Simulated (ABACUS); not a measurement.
# Geometry relaxation of AlAs (part 2 of 2)

Continued. System: AlAs (F-43m, 2 atoms in the cell). Method: Kohn-Sham DFT of a periodic cell, LDA, GBRV ultrasoft 1.5 LDA, no spin polarisation (ABACUS 3.10.1); cutoff 544.23 eV, 6×6×6 k-mesh, fermi-dirac of 0.05 eV. The structure derives from an entry of the Crystallography Open Database.

Geometry of the input (Å; fractional positions):
```
0.0000  2.8304  2.8304
2.8304  0.0000  2.8304
2.8304  2.8304  0.0000
As 0.7500  0.7500  0.7500
Al 0.0000  0.0000  0.0000
```

Log, continued
```
----------------------------------------------------------

 PW ALGORITHM --------------- ION=   1  ELEC=   7--------------------------------

 Density error is 1.69224907898e-10
                          Error Threshold = 1.8083012908e-10
----------------------------------------------------------
     Energy           Rydberg                 eV
----------------------------------------------------------
 E_KohnSham     -46.5173037764       -632.9003869562
 E_KS(sigma->0) -46.5173037739       -632.9003869214
 E_Harris       -46.5173206125       -632.9006160231
 E_band         -0.0441217859        -0.6003076942
 E_one_elec     4.0339275916         54.8844005653
 E_Hartree      1.6434860109         22.3607743321
 E_xc           -35.3734304460       -481.2802118722
 E_Ewald        -16.8212869279       -228.8653499118
 E_entropy(-TS) -0.0000000051        -0.0000000697
 E_descf        0.0000000000         0.0000000000
 E_exx          0.0000000000         0.0000000000
 E_Fermi        0.3894332708         5.2985114743
----------------------------------------------------------

 charge density convergence is achieved
 final etot is -632.90038696 eV
 EFERMI = 5.2985114743 eV

 STATE ENERGY(eV) AND OCCUPATIONS    NSPIN == 1
[... levels at 4 further k points ...]

------------------------------------------------------------------------------------------
 TOTAL-FORCE (eV/Angstrom)
------------------------------------------------------------------------------------------
                       As1         0.0000000000         0.0000000000         0.0000000000
                       Al1         0.0000000000         0.0000000000         0.0000000000
------------------------------------------------------------------------------------------

----------------------------------------------------------------
 TOTAL-STRESS (KBAR)
----------------------------------------------------------------
        -9.5767718366         0.0000000000        -0.0000000000
        -0.0000000000        -9.5767718366        -0.0000000000
         0.0000000000        -0.0000000000        -9.5767718366
----------------------------------------------------------------
 TOTAL-PRESSURE: -9.576772 KBAR

 Largest gradient in force is 0.000000 eV/A.
 Threshold is 0.010000 eV/A.

 Largest gradient in stress is 9.576772 kbar.
 Threshold is 1.000000 kbar.

 Relaxation is not converged yet!
DIRECT COORDINATES
    atom                   x                   y                   z     mag                  vx                  vy                  vz
taud_As1            0.7500000000        0.7500000000        0.7500000000  0.0000        0.0000000000        0.0000000000        0.0000000000
taud_Al1            0.0000000000        0.0000000000        0.0000000000  0.0000        0.0000000000        0.0000000000        0.0000000000

                          Volume (Bohr^3) = 299.854566
                             Volume (A^3) = 44.433809

 Lattice vectors: (Cartesian coordinate: in unit of a_0)
            +0.000000           +2.811219           +2.811219
            +2.811219           +0.000000           +2.811219
            +2.811219           +2.811219           +0.000000
 Reciprocal vectors: (Cartesian coordinate: in unit of 2 pi/a_0)
            -0.177859           +0.177859           +0.177859
            +0.177859           -0.177859           +0.177859
            +0.177859           +0.177859           -0.177859

 -------------------------------------------
 STEP OF RELAXATION : 2
 -------------------------------------------

[... set-up of the moved cell ...]

 PW ALGORITHM --------------- ION=   2  ELEC=   1--------------------------------
 Notice: Threshold on eigenvalues was too large.
 hsover_error=0.080000 > DRHO=0.000015
 Origin diag ethr = 0.010000
 New diag ethr = 0.000000

 Density error is 0.000011342182
                          Error Threshold = 0.000000191386
----------------------------------------------------------
     Energy           Rydberg                 eV
----------------------------------------------------------
 E_KohnSham     -46.5173849288       -632.9014910909
 E_Harris       -46.5170648912       -632.8971367556
 E_Fermi        0.4020457610         5.4701132065
----------------------------------------------------------

[... 2 further cycles ...]
 PW ALGORITHM --------------- ION=   2  ELEC=   4--------------------------------

 Density error is 0.000000000612
                          Error Threshold = 0.000000000276
----------------------------------------------------------
     Energy           Rydberg                 eV
----------------------------------------------------------
 E_KohnSham     -46.5173858016       -632.9015029658
 E_KS(sigma->0) -46.5173857980       -632.9015029177
 E_Harris       -46.5173724800       -632.9013217159
 E_band         0.0400336798         0.5446861577
 E_one_elec     4.1998537604         57.1419419084
 E_Hartree      1.6174064254         22.0059433673
 E_xc           -35.3985874998       -481.6224911492
 E_Ewald        -16.9360584805       -230.4268969962
 E_entropy(-TS) -0.0000000071        -0.0000000961
 E_descf        0.0000000000         0.0000000000
 E_exx          0.0000000000         0.0000000000
 E_Fermi        0.4024411343         5.4754925361
----------------------------------------------------------

 charge density convergence is achieved
 final etot is -632.90150296579 eV
 EFERMI = 5.47549253610 eV

 STATE ENERGY(eV) AND OCCUPATIONS    NSPIN == 1
[... levels at 4 further k points ...]

------------------------------------------------------------------------------------------
 TOTAL-FORCE (eV/Angstrom)
------------------------------------------------------------------------------------------
                       As1         0.0000000000         0.0000000000         0.0000000000
                       Al1         0.0000000000         0.0000000000         0.0000000000
------------------------------------------------------------------------------------------

----------------------------------------------------------------
 TOTAL-STRESS (KBAR)
----------------------------------------------------------------
         5.7468399708         0.0000000000         0.0000000000
        -0.0000000000         5.7468399708         0.0000000000
        -0.0000000000        -0.0000000000         5.7468399708
----------------------------------------------------------------
 TOTAL-PRESSURE: 5.746840 KBAR

 Largest gradient in force is 0.000000 eV/A.
 Threshold is 0.010000 eV/A.

 Largest gradient in stress is 5.746840 kbar.
 Threshold is 1.000000 kbar.

 Relaxation is not converged yet!
DIRECT COORDINATES
    atom                   x                   y                   z     mag                  vx                  vy                  vz
taud_As1            0.7500000000        0.7500000000        0.7500000000  0.0000        0.0000000000        0.0000000000        0.0000000000
taud_Al1            0.0000000000        0.0000000000        0.0000000000  0.0000        0.0000000000        0.0000000000        0.0000000000

                          Volume (Bohr^3) = 302.152020
                             Volume (A^3) = 44.774256

 Lattice vectors: (Cartesian coordinate: in unit of a_0)
            -0.000000           +2.818381           +2.818381
            +2.818381           +0.000000           +2.818381
            +2.818381           +2.818381           +0.000000
 Reciprocal vectors: (Cartesian coordinate: in unit of 2 pi/a_0)
            -0.177407           +0.177407           +0.177407
            +0.177407           -0.177407           +0.177407
            +0.177407           +0.177407           -0.177407

 -------------------------------------------
 STEP OF RELAXATION : 3
 -------------------------------------------

[... set-up of the moved cell ...]

 PW ALGORITHM --------------- ION=   3  ELEC=   1--------------------------------
 Notice: Threshold on eigenvalues was too large.
 hsover_error=0.080000 > DRHO=0.000023
 Origin diag ethr = 0.010000
 New diag ethr = 0.000000

 Density error is 0.000021480614
                          Error Threshold = 0.000000283491
----------------------------------------------------------
     Energy           Rydberg                 eV
----------------------------------------------------------
 E_KohnSham     -46.5174304642       -632.9021106319
 E_Harris       -46.5178037557       -632.9071895237
 E_Fermi        0.3980938890         5.4163452288
----------------------------------------------------------

[... 2 further cycles ...]
 PW ALGORITHM --------------- ION=   3  ELEC=   4--------------------------------

 Density error is 0.000000002914
                          Error Threshold = 0.000000000436
----------------------------------------------------------
     Energy           Rydberg                 eV
----------------------------------------------------------
 E_KohnSham     -46.5174316392       -632.9021266189
 E_KS(sigma->0) -46.5174316361       -632.9021265764
 E_Harris       -46.5174196361       -632.9019633083
 E_band         0.0084239067         0.1146131311
 E_one_elec     4.1375770716         56.2946240882
 E_Hartree      1.6271162523         22.1380523394
 E_xc           -35.3891009547       -481.4934200813
 E_Ewald        -16.8930240022       -229.8413828800
 E_entropy(-TS) -0.0000000063        -0.0000000852
 E_descf        0.0000000000         0.0000000000
 E_exx          0.0000000000         0.0000000000
 E_Fermi        0.3975499760         5.4089449134
----------------------------------------------------------

 charge density convergence is achieved
 final etot is -632.90212661895 eV
 EFERMI = 5.40894491340 eV

 STATE ENERGY(eV) AND OCCUPATIONS    NSPIN == 1
 1/4 kpoint (Cartesian) = 0.00000 0.00000 0.00000 (1291 pws)
       1      -7.255231       0.009259
       2       4.755556       0.009259
       3       4.755556       0.009259
       4       4.755556       0.009259
       5       6.679602       0.000000
       6       9.004037       0.000000
       7       9.004037       0.000000
       8       9.004037       0.000000

 2/4 kpoint (Cartesian) = 0.02957 0.02957 0.02957 (1315 pws)
       1      -6.983039       0.074074
       2       2.602624       0.074074
       3       4.485052       0.074074
       4       4.485052       0.074074
       5       7.480625       0.000000
       6       9.447520       0.000000
       7       9.447520       0.000000
       8       9.889518       0.000000

 3/4 kpoint (Cartesian) = 0.05914 0.05914 0.05914 (1308 pws)
       1      -6.292607       0.074074
       2       0.170948       0.074074
       3       4.076335       0.074074
       4       4.076335       0.074074
       5       7.016213       0.000000
       6       9.580997       0.000000
       7       9.580997       0.000000
       8      12.168137       0.000000

 4/4 kpoint (Cartesian) = 0.08870 0.08870 0.08870 (1308 pws)
       1      -5.809497       0.037037
       2      -0.926457       0.037037
       3       3.912209       0.037037
       4       3.912209       0.037037
       5       6.786564       0.000000
       6       9.393280       0.000000
       7       9.393280       0.000000
       8      12.383548       0.000000

------------------------------------------------------------------------------------------
 TOTAL-FORCE (eV/Angstrom)
------------------------------------------------------------------------------------------
                       As1         0.0000000000         0.0000000000         0.0000000000
                       Al1         0.0000000000         0.0000000000         0.0000000000
------------------------------------------------------------------------------------------

----------------------------------------------------------------
 TOTAL-STRESS (KBAR)
----------------------------------------------------------------
        -0.1703507533        -0.0000000000        -0.0000000000
        -0.0000000000        -0.1703507533         0.0000000000
        -0.0000000000         0.0000000000        -0.1703507533
----------------------------------------------------------------
 TOTAL-PRESSURE: -0.170351 KBAR

 Largest gradient in force is 0.000000 eV/A.
 Threshold is 0.010000 eV/A.

 Largest gradient in stress is 0.170351 kbar.
 Threshold is 1.000000 kbar.

 Relaxation is converged!

 --------------------------------------------
 !FINAL_ETOT_IS -632.9021266189477046 eV
 --------------------------------------------
```

Standard output
```
ABACUS v3.10.1

               Atomic-orbital Based Ab-initio Computation at UStc

 UNIFORM GRID DIM        : 32 * 32 * 32
 UNIFORM GRID DIM(BIG)   : 45 * 45 * 45
 UNIFORM GRID DIM(DENSE) : 45 * 45 * 45
 ---------------------------------------------------------
 Cell relaxation calculations
 ---------------------------------------------------------
 SPIN    KPOINTS         PROCESSORS  THREADS
 1       16              4           4
 ---------------------------------------------------------
 Use plane wave basis
 ---------------------------------------------------------
 ELEMENT NATOM       XC
 As      1
 Al      1
 ---------------------------------------------------------
 Initial plane wave basis and FFT box
 ---------------------------------------------------------
 -------------------------------------------
 STEP OF RELAXATION : 1
 -------------------------------------------
 START CHARGE      : atomic
 ITER       ETOT/eV          EDIFF/eV         DRHO
 DA1     -6.32763939e+02   0.00000000e+00   6.9105e-02
 DA2     -6.32895213e+02  -1.31274108e-01   4.0290e-03
 DA3     -6.32899918e+02  -4.70505901e-03   3.6831e-04
 DA4     -6.32900292e+02  -3.74022914e-04   4.7173e-06
 DA5     -6.32900386e+02  -9.35897100e-05   3.5450e-07
 DA6     -6.32900387e+02  -8.82292767e-07   1.4466e-08
 DA7     -6.32900387e+02  -7.78309312e-08   1.6922e-10
----------------------------------------------------------------
 TOTAL-STRESS (KBAR)
----------------------------------------------------------------
        -9.5767718366         0.0000000000        -0.0000000000
        -0.0000000000        -9.5767718366        -0.0000000000
         0.0000000000        -0.0000000000        -9.5767718366
----------------------------------------------------------------
 TOTAL-PRESSURE: -9.576772 KBAR

 ETOT DIFF (eV)       : 0.000000
 LARGEST GRAD (eV/A)  : 0.000000
 -------------------------------------------
 STEP OF RELAXATION : 2
 -------------------------------------------
 ITER       ETOT/eV          EDIFF/eV         DRHO
 DA1     -6.32901491e+02   0.00000000e+00   1.1342e-05
 DA2     -6.32901499e+02  -8.24593292e-06   8.6248e-07
 DA3     -6.32901503e+02  -3.42760660e-06   2.2050e-08
 DA4     -6.32901503e+02  -2.01359320e-07   6.1246e-10
----------------------------------------------------------------
 TOTAL-STRESS (KBAR)
----------------------------------------------------------------
         5.7468399708         0.0000000000         0.0000000000
        -0.0000000000         5.7468399708         0.0000000000
        -0.0000000000        -0.0000000000         5.7468399708
----------------------------------------------------------------
 TOTAL-PRESSURE: 5.746840 KBAR

 ETOT DIFF (eV)       : -0.001116
 LARGEST GRAD (eV/A)  : 0.000000
 -------------------------------------------
 STEP OF RELAXATION : 3
 -------------------------------------------
 ITER       ETOT/eV          EDIFF/eV         DRHO
 DA1     -6.32902111e+02   0.00000000e+00   2.1481e-05
 DA2     -6.32902123e+02  -1.24503583e-05   1.6673e-06
 DA3     -6.32902126e+02  -3.14138020e-06   3.4914e-08
 DA4     -6.32902127e+02  -3.95349932e-07   2.9135e-09
----------------------------------------------------------------
 TOTAL-STRESS (KBAR)
----------------------------------------------------------------
        -0.1703507533        -0.0000000000        -0.0000000000
        -0.0000000000        -0.1703507533         0.0000000000
        -0.0000000000         0.0000000000        -0.1703507533
----------------------------------------------------------------
 TOTAL-PRESSURE: -0.170351 KBAR

 ETOT DIFF (eV)       : -0.000624
 LARGEST GRAD (eV/A)  : 0.000000
```

Trajectory as extended XYZ (Å, eV, eV/Å), 3 frames, from step=0 to step=2
```
2
Lattice="0.0000 2.8304 2.8304 2.8304 0.0000 2.8304 2.8304 2.8304 0.0000" Properties=species:S:1:pos:R:3:forces:R:3 step=0 energy=-632.90039 pressure_GPa=-0.96
As    4.2456    4.2456    4.2456    0.0000   0.0000   0.0000
Al    0.0000    0.0000    0.0000    0.0000   0.0000   0.0000
2
Lattice="0.0000 2.8112 2.8112 2.8112 0.0000 2.8112 2.8112 2.8112 0.0000" Properties=species:S:1:pos:R:3:forces:R:3 step=1 energy=-632.90150 pressure_GPa=0.57
As    4.2168    4.2168    4.2168    0.0000   0.0000   0.0000
Al    0.0000    0.0000    0.0000    0.0000   0.0000   0.0000
2
Lattice="-0.0000 2.8184 2.8184 2.8184 0.0000 2.8184 2.8184 2.8184 0.0000" Properties=species:S:1:pos:R:3:forces:R:3 step=2 energy=-632.90213 pressure_GPa=-0.02
As    4.2276    4.2276    4.2276    0.0000   0.0000   0.0000
Al    0.0000    0.0000    0.0000    0.0000   0.0000   0.0000
```

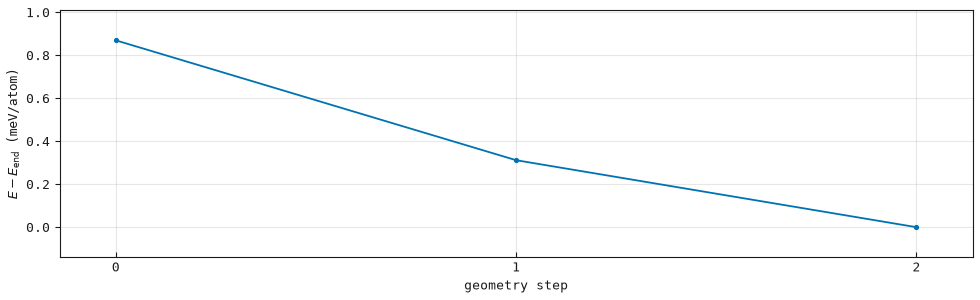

Fig. 1: Progress of the relaxation, step by step (steps are counted from 0). No atom moves by more than 0.005 Å relative to the cell. The volume changes by −1.3 %, with a = b = c 5.661 → 5.637 Å (−0.4 %). Among the contacts that change: As1–Al2 2.451 → 2.441 Å. The space group stays F-43m (No. 216). The energy falls by 0.9 meV per atom in 2 geometry steps. All forces vanish by symmetry, so only the cell relaxes. The pressure goes from −0.96 to −0.02 GPa. (Atoms are counted from 1 in the order of the input.)

Key numbers

- outcome: converged
- space group (tolerance 0.01 Å): F-43m (216)
- electrons treated: 8
- free energy: −632.9021 eV
- Fermi energy: 5.409 eV
- gap on the k-point mesh: 1.31 eV
- pressure: −0.02 GPa
- final volume: 44.77 Å³
- largest force (length of the vector) at the end: under 0.001 eV/Å
- final cell: a = 3.986 Å, b = 3.986 Å, c = 3.986 Å, α = 60.00°, β = 60.00°, γ = 60.00°

Hardware: 4 MPI ranks of Intel Xeon Platinum 8488C (Sapphire Rapids). The host was shared with other jobs.
